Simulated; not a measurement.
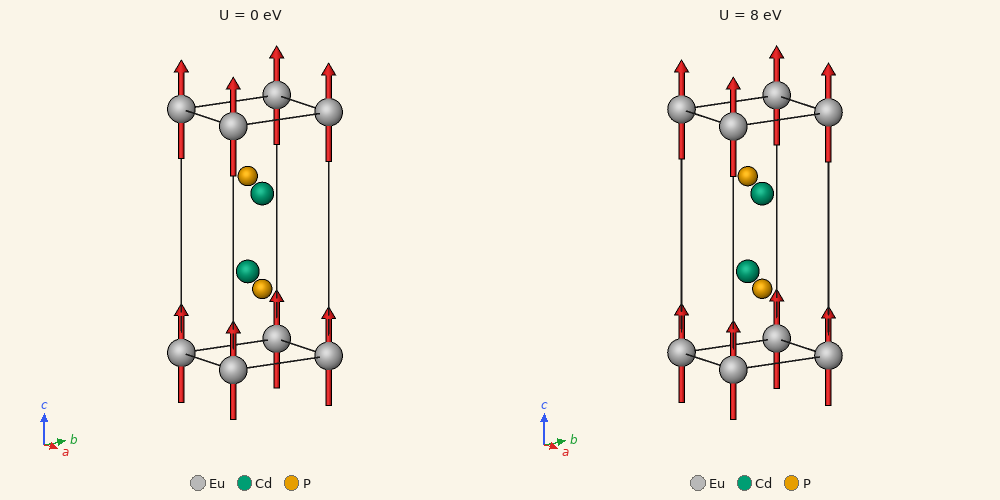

EuCd2P2, CaAl₂Si₂ type, space group P-3m1 (No. 164), a = 4.340 Å, b = 4.340 Å, c = 7.133 Å, α = 90.00°, β = 90.00°, γ = 120.00°. The run's cell of 5 atoms at the smallest and the largest U, with site moments above 0.25 μB as arrows (red up, blue down). The cell is a structure listed in the Materials Project.

One fixed geometry was run with a growing Hubbard U on Eu f. Alike in all runs: unnamed code; functional PBEsol; potentials built-in PAW; cutoff 420 eV; k mesh 7 × 7 × 4 on the run's cell of 5 atoms; occupations fermi-dirac, width 0.05 eV; collinear spin, ferromagnetic start; no spin-orbit coupling.

| U (eV) | gap (eV) | mean size of the moment on Eu (μB) | pressure (GPa) |
| --- | --- | --- | --- |
| 0 | metal | 6.76 | -2.9 |
| 1 | metal | 6.80 | -2.8 |
| 2 | ? | ? | ? |
| 3 | 0.05 | 6.84 | -2.5 |
| 4 | 0.17 | 6.86 | -2.3 |
| 5 | 0.27 | 6.87 | -2.2 |
| 6 | 0.34 | 6.88 | -2.1 |
| 8 | 0.44 | 6.89 | -1.9 |

Question: What would you expect at U = 2 eV?

Answer: At U = 2 eV the run gave a gap of 0.02 eV, 6.83 μB on Eu and a pressure of -2.6 GPa. A straight line between the neighbouring rows gives 6.82 μB, which is close.

Total energies at different U can't be compared. Each run keeps the state that it reached from its start, which need not be the lowest. Gaps are the least found on the k-mesh, which misses some points of high symmetry; where the band edges lie there, the true gap is smaller, at times by an eV.

Caveat: semilocal functionals without U treat localised f shells poorly, and where the shell is open runs can settle in different occupations; gaps of a few tenths of an eV or less are fragile: at this level of theory the bands may already be inverted off the mesh, while measured gaps, where the compound is known, are often wider than semilocal functionals give.

Time and hardware: 8 timed runs behind this (inputs of 5 atoms) needed 20 to 30 s of wall time each (median 28 s), on 2 threads of Intel Xeon Platinum 8488C (Sapphire Rapids). Launch command: `dft run input.yaml --threads 2 --pin off --max-ram 5632MiB --backend cpu --events-out ev --progress --plain --runs-dir out`. The hosts were shared with other jobs. The program was a development build.
